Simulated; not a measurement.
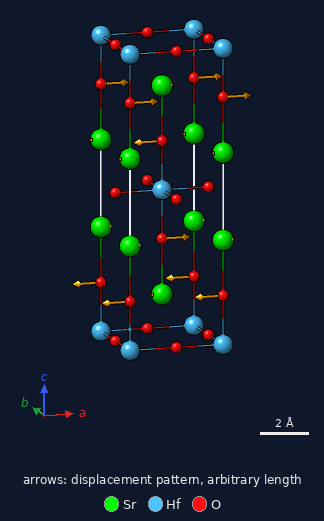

Phonons of solid Sr₂HfO₄, at the zone centre. The optical levels lie at 28 (×2), 64 (×2), 142 (×2), 152, 193 (×2), 196, 219, 224 (×2), 270, 467, 577, 582 (×2) cm⁻¹. One mode is drawn. The orange arrows are the displacements of the atoms (eigenvector over the root of the mass), of arbitrary overall length and sign. The picture is a ball-and-stick view of the conventional cell (2 times the calculation's cell), seen slightly off an axis. Lengths and directions refer to the drawn axes. Only the shorter bonds are drawn.

Level of theory: DFT PBE, scalar-relativistic, plane waves, PAW. (plane-wave cutoff 420 eV; k-point mesh 8 × 8 × 8; occupations gaussian; smearing width 0.05 eV; no spin polarisation)

Frequencies are those without the non-analytic (LO–TO) term.

To which level does it belong?

The level at 224 cm⁻¹. This is the E_g mode (doubly degenerate; one member of the set is drawn), optical level 8 of 12, counted from below, Raman-active by symmetry. The Hf and O (4c) atoms stay at rest; atoms of one kind move against one another, with no net shift of any sublattice; the kinetic energy is shared as O 91 %, Sr 9 %.

Time and hardware: the PBE phonon run behind this took 2.5 min on 2 threads of Intel Xeon Platinum 8488C (Sapphire Rapids), with a peak memory of 0.89 GiB. The command was `dft run input.yaml --threads 2 --pin off --max-ram 5120MiB --backend cpu --events-out ev --progress --plain --runs-dir out`. The host was shared, and the program was a development build.
